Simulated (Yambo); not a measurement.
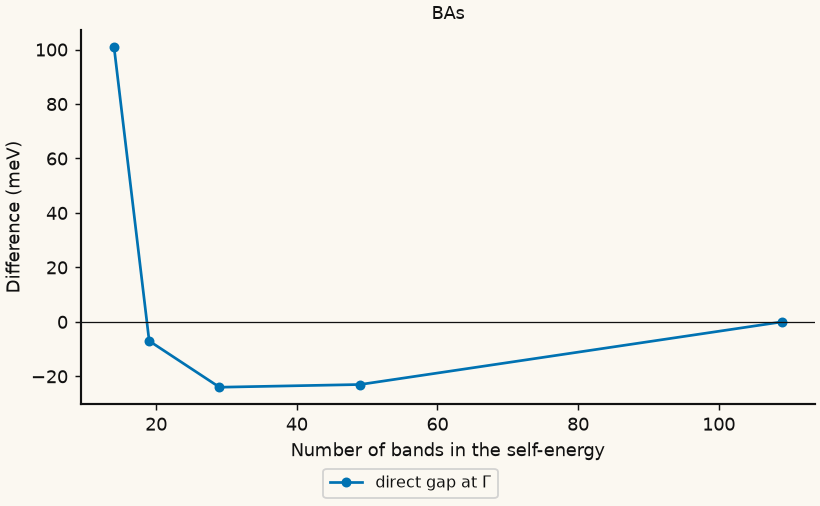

G0W0 gaps of zincblende BAs, space group F-43m, 2 atoms in the primitive cell, cell squeezed (cubic a = 4.712 Å) as the number of bands in the self-energy is raised, all else fixed. The plot shows differences from the last run. The smallest gap over the k points of the last run is less than these: 2.20 eV. Method: PBE, unnamed-code NC SR PBE, no spin polarisation, no spin-orbit coupling, 6×6×6 k mesh, 1143 eV cutoff, fixed occupations (Yambo 5.3.0); in the last run, G0W0 with frequency dependence of W plasmon pole, bands in the response 109, bands in the self-energy 109, cutoff of the response matrix 12 Ry and cutoff of exchange and Vxc 84 Ry.

Question: How well are these gaps converged with the number of bands in the self-energy?

Answer: The direct gap at Γ starts +101 meV from the last run and still moves by 23 meV in the last step, from 49 to 109. This holds at the response cutoff of these runs; a larger one needs more bands. The approach isn't monotonic.

| number of bands in the self-energy | direct gap at Γ (eV) |
| --- | --- |
| 14 | 4.182 |
| 19 | 4.074 |
| 29 | 4.057 |
| 49 | 4.058 |
| 109 | 4.081 |

The potentials hold a filled d shell without the s and p states of that shell, which can shift GW and Hartree-Fock gaps by tenths of an eV. Spin-orbit coupling is left out, which matters for As. The settings that aren't varied aren't converged either.

Timing: 5 timed runs behind this (inputs of 2 atoms) took 18 s to 14 min of wall time each (median 32 s), on one thread of Arm Neoverse V1. The hosts were shared, so the times are rough. The ground-state runs before Yambo's aren't counted.
